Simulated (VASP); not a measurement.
# Energy of As along an even scaling of the cell

System: As (Pm-3m, 1 atom in the cell).
Method: Kohn-Sham DFT of a periodic cell, PBE, VASP PAW PBE potentials, recommended, no spin polarisation (VASP 6.6.1).

The 7 runs differ only in the geometry, by an even scaling of the cell at fixed fractional positions. The structure derives from a Materials Project entry.

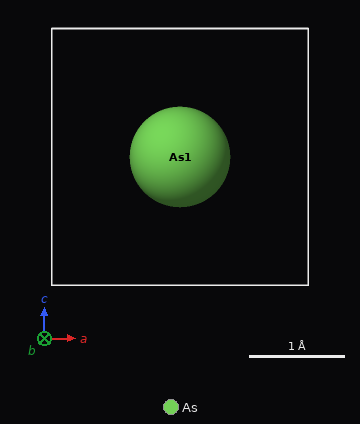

Figure 1. The structure of run 4 (ball-and-stick view of the cell of the calculation, along the b axis; atoms are numbered from 1 in the order of the input).

**INCAR of run 4**
```
ALGO = Normal
EDIFF = 1E-7
ENCUT = 520
GGA = PE
ISIF = 2
ISMEAR = -1
LASPH = True
LCHARG = False
LREAL = False
LWAVE = False
NBANDS = 8
NELM = 100
PREC = Accurate
SIGMA = 0.05
```

**KPOINTS of run 4**
```
k-points
0
Gamma
  10 10 10
```

**POSCAR of run 4**
```
As
1.0
    2.7036817444      0.0000000000      0.0000000000
    0.0000000000      2.7036817444      0.0000000000
    0.0000000000      0.0000000000      2.7036817444
As
1
Direct
    0.5000000000      0.5000000000      0.5000000000
```

Command:
```bash
cat potpaw_PBE.64/As/POTCAR > POTCAR
mpirun -np 1 vasp_std > vasp.out
```

Lattice vectors (Å) and fractional positions of run 4:
```
   2.703682    0.000000    0.000000
   0.000000    2.703682    0.000000
   0.000000    0.000000    2.703682
As  0.500000  0.500000  0.500000
```

Run 5 has the same physical settings and fractional positions; its lattice vectors (Å) are:
```
   2.721587    0.000000    0.000000
   0.000000    2.721587    0.000000
   0.000000    0.000000    2.721587
```

**Results, with one run withheld**

```csv
run,volume per atom (Å³),"free energy per atom, from the lowest run given (meV)",pressure (GPa)
1,18.578,43.43,8.85
2,18.973,24.62,6.44
3,19.368,11.44,4.29
4,19.764,3.26,2.37
5,20.159,?,?
6,20.554,0.00,−0.93
7,20.949,4.07,−2.35
```

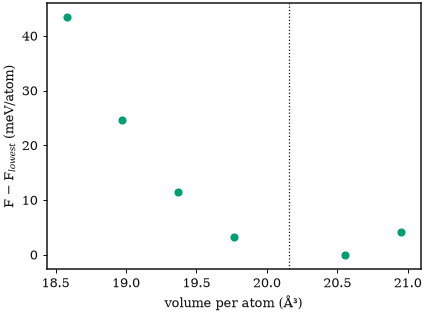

Figure 2. Free energy per atom of the runs given; the dotted line marks run 5.

Fit the runs given and predict run 5.

A cubic polynomial in V^(−2/3) (the Birch–Murnaghan form), fitted to the 6 runs given, misses them by at most 0.01 meV per atom. With x = V^(−2/3) − 0.13724 Å⁻², it reads F = 4.7849 + 3767.5 x + 6.507e+05 x² + 1.1307e+06 x³ (meV per atom). At run 5 it gives −0.40 meV per atom, and the run itself gives −0.40. The slope of the fit gives a pressure −dF/dV of 0.63 GPa there, and the run prints 0.63 GPa. The fit has its minimum at 20.313 Å³ per atom, where V d²F/dV² gives 81.1 GPa: the bulk modulus at this level, since symmetry fixes the shape and the positions.

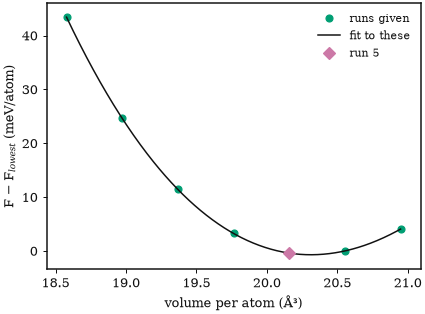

Figure 3. The fit and the withheld run.

**OSZICAR and lines of OUTCAR (run 5)**
```
N       E                     dE             d eps       ncg     rms          rms(c)
DAV:   1     0.812100089363E+01    0.81210E+01   -0.20377E+03   896   0.447E+02
DAV:   2    -0.443446121219E+01   -0.12555E+02   -0.12282E+02  1208   0.588E+01
DAV:   3    -0.456725714372E+01   -0.13280E+00   -0.13268E+00  1088   0.857E+00
DAV:   4    -0.456740087733E+01   -0.14373E-03   -0.14373E-03  1328   0.309E-01
DAV:   5    -0.456740094284E+01   -0.65514E-07   -0.65567E-07  1056   0.395E-03    0.200E+00
DAV:   6    -0.457021300040E+01   -0.28121E-02   -0.66970E-04  1080   0.202E-01    0.119E+00
DAV:   7    -0.457240794955E+01   -0.21949E-02   -0.19444E-03   944   0.329E-01    0.866E-02
DAV:   8    -0.457247070184E+01   -0.62752E-04   -0.73679E-05  1104   0.629E-02    0.442E-03
DAV:   9    -0.457247310108E+01   -0.23992E-05   -0.17411E-06  1112   0.925E-03    0.238E-03
DAV:  10    -0.457247351731E+01   -0.41623E-06   -0.80364E-07  1008   0.575E-03    0.383E-04
DAV:  11    -0.457247357998E+01   -0.62669E-07   -0.38090E-09   688   0.458E-04
   1 F= -.45724736E+01 E0= -.45713173E+01  d E =-.231265E-02
[... from OUTCAR:]
  free energy    TOTEN  =        -4.57247358 eV
  energy without entropy =       -4.57016093  energy(sigma->0) =       -4.57131726
 E-fermi :   5.6668     XC(G=0): -10.3433     alpha+bet :-10.9420
  free  energy   TOTEN  =        -4.5724735800 eV
  energy  without entropy=       -4.5701609328  energy(sigma->0) =       -4.57131726
```

Wall time of the runs: PBE single point, 3.1 s; PBE equation of state (6 runs), 3.5 to 4.6 s each. They ran on one MPI rank of Intel Xeon 6975P-C (Granite Rapids). This isn't a like-for-like benchmark. The hosts were shared with other jobs, which can slow a run.
